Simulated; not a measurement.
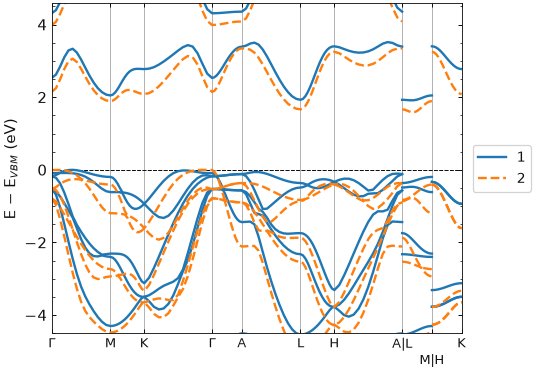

Band structures of SnS2, space group P-3m1, 3 atoms in the cell, in two conditions, on a common k axis. Each is counted from its own valence-band top. Level of theory: DFT r2SCAN, scalar-relativistic, plane waves, PAW, no spin polarisation.

Question: Which set of bands belongs to which condition: 24.40 Å³ per atom or 22.57 Å³ per atom?

Answer: 1: 24.40 Å³ per atom; 2: 22.57 Å³ per atom. At 24.40 Å³ per atom the gap along the path is 1.92 eV, indirect; at 22.57 Å³ per atom the gap along the path is 1.58 eV, indirect.

The top valence band spans 0.9 eV in the first set and 1.6 eV in the second.

Timing: of two timed runs behind this (r2SCAN single point), the shorter took 62 s of wall time and the longer 68 s, on one thread of Arm Neoverse V1. Shared hosts; development build.
